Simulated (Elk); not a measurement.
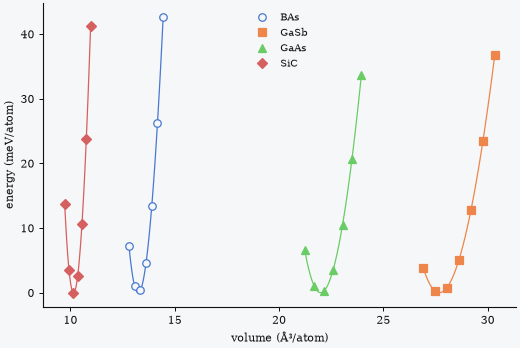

The figure shows the energy against volume, with one curve for each compound, for BAs, GaAs, GaSb and SiC (all in space group F-43m (No. 216)).

How it was computed, with Elk 11.2.3 (patched build): all-electron LAPW DFT, no spin polarisation; energies at scaled volumes of the given cell, shape and fractions fixed, counted from the fit's minimum, third-order Birch-Murnaghan fit. Level: LDA.

occupations Fermi–Dirac; smearing width 0.05 eV; potentials APW+lo converged.

Settings that differ: BAs: k mesh 10×10×10; GaSb: k mesh 8×8×8; GaAs: k mesh 8×8×8; SiC: k mesh 10×10×10.

Give the values behind the plot as a table.

BAs:
```
volume (Å³/atom)  energy (meV/atom)
           12.81               7.16
           13.08               1.02
           13.35               0.36
           13.63               4.66
           13.90              13.42
           14.17              26.19
           14.44              42.58
```

GaSb:
```
volume (Å³/atom)  energy (meV/atom)
           26.91               3.88
           27.48               0.28
           28.05               0.80
           28.62               5.07
           29.20              12.75
           29.77              23.41
           30.34              36.79
```

GaAs:
```
volume (Å³/atom)  energy (meV/atom)
           21.23               6.54
           21.69               1.06
           22.14               0.20
           22.59               3.50
           23.04              10.47
           23.49              20.63
           23.95              33.64
```

SiC:
```
volume (Å³/atom)  energy (meV/atom)
            9.73              13.72
            9.93               3.51
           10.14               0.01
           10.35               2.59
           10.55              10.66
           10.76              23.72
           10.97              41.29
```

Time and hardware: 4 timed runs behind this (LDA equation of state; inputs of 2 atoms) took 11 to 17 min of wall time each, on 4 threads of Arm Neoverse V1 or Arm Neoverse V2. Launch command: `OMP_NUM_THREADS=4 elk`. The hosts were shared, so the times are rough.
